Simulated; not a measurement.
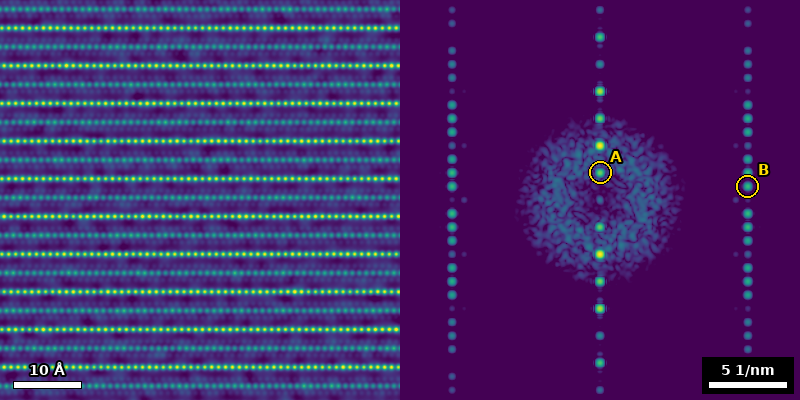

Dark-field STEM-like image of a crystal. The image is simulated as a sum over atoms of Z^1.7, blurred by a 0.68 Å probe (no channelling). The probe carries 15 % of its weight in a tail 2.5 times as wide. The speckle of an amorphous layer was added.

The right panel is the modulus of the image's Fourier transform on a logarithmic scale.

Which lattice spacings do the marked spots stand for, and what angle do A and B enclose?

Answer. A: 5.7 Å, B: 1.0 Å; A and B enclose about 85°.

The crystal is ScCuO2 (P6_3/mmc, No. 194) along [310]; the spots are (0 0 -2) and (1 -3 -1). Structure: coordinates from a relaxation (final pressure about 5 GPa) with the program, DFT, PAW plane waves, r2scan.

Cost: the run behind this (8 atoms in its input) took 4 min of wall time on 2 threads of Arm Neoverse N1, with a peak memory of 0.8 GiB. The host was shared with other jobs. The program was a development build.
